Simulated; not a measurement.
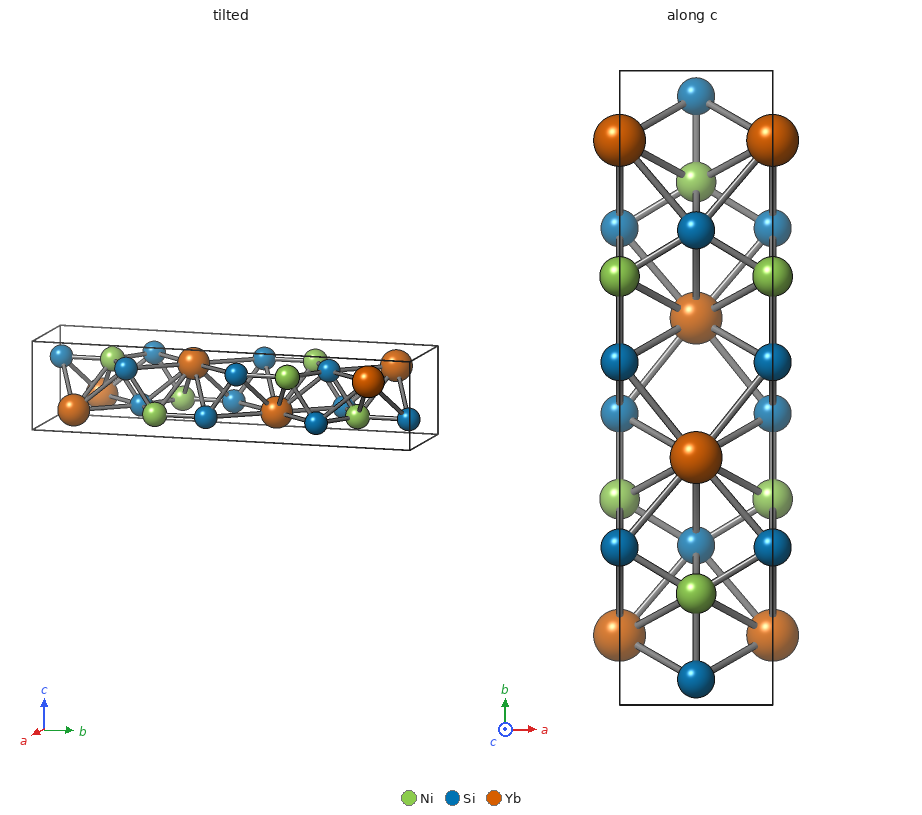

Drawn in the ball-and-stick manner and seen slightly off an axis and along the c axis. Atoms at the boundary of the conventional unit cell (the box) are drawn once for each face, edge or corner they touch.

Size of the cell: a = 4.088 Å, b = 16.941 Å, c = 3.855 Å, α = 90.00°, β = 90.00°, γ = 90.00°.

The bonds drawn are Ni–Si up to 2.90 Å, Ni–Yb up to 3.47 Å, Si–Si up to 2.58 Å, Si–Yb up to 3.83 Å (cut-off distances).

Which compound is drawn?

Answer. YbSi2Ni. The cell holds 4 Yb, 8 Si, 4 Ni, counting shared atoms by their share.

Identify the Bravais lattice.

Answer. Base-centred orthorhombic.

State the space group and its number.

Answer. Cmcm (No. 63), with Ni on 4c, Si on 4c, Si on 4c and Yb on 4c.

Describe the connectivity.

Answer. The bonds build a three-dimensional framework.

It goes back to a structure listed in the Materials Project. Earlier steps of the study, as a rule a relaxation of our own, may have changed the cell and positions, so they can lie some per cent off the listed ones. It went into a calculation with the program.

The PBE single point behind this (8 atoms in its input) needed 10 s on 8 threads of AMD EPYC 7B13 (Zen 3), with a peak memory of 0.97 GiB. Launch command: `dft run input.yaml --threads 8 --pin off --max-ram 14336MiB --backend cpu --events-out ev --progress --plain --runs-dir out`. The host was shared with other jobs. The program was a development build.
